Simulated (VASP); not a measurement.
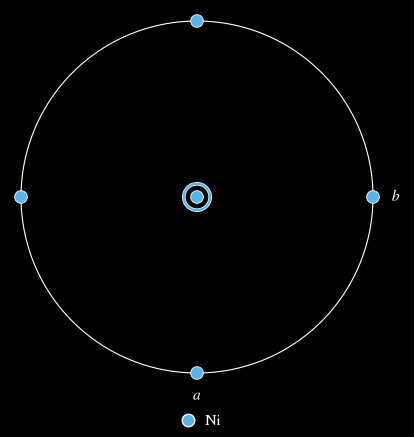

Directions from one carbon atom at (1/2, 1/2, 1/2) to its bonded neighbours, in stereographic projection down c (filled: above the plane of the page or in it, open: below). Crystal: MgNi₃C, an entry of the Crystallography Open Database, as set up for an electronic-structure calculation. Geometry calculated from the standardised cell; symmetry tolerance 0.002 Å.

Neighbours are counted up to 2.44 Å for Ni; other elements are left out.

```
CELL_PARAMETERS angstrom
3.80890 0.00000 0.00000
0.00000 3.80890 0.00000
0.00000 0.00000 3.80890
ATOMIC_POSITIONS crystal
Ni 0.50000 0.50000 0.00000
Ni 0.50000 0.00000 0.50000
Ni 0.00000 0.50000 0.50000
Mg 0.00000 0.00000 0.00000
C 0.50000 0.50000 0.50000
```

**How many neighbours are there, and at what angles?**

6: 6 Ni at 1.90 Å. Angles between bonds: 90° (12×), 180° (3×).

**What is the site's symmetry in the crystal?**

Point group m-3m (Oh), order 48: three fourfold axes, four threefold axes, six twofold axes, nine mirror planes, an inversion centre. In No. 221, Pm-3m this is Wyckoff position 1b.

Time and hardware: the PBE single point behind this (5 atoms in its input) took 50 s of wall time on one MPI rank of Intel Xeon Platinum 8559C (Emerald Rapids). Command: `mpirun -np 1 vasp_std > vasp.out`. The host was shared, so the time is rough.
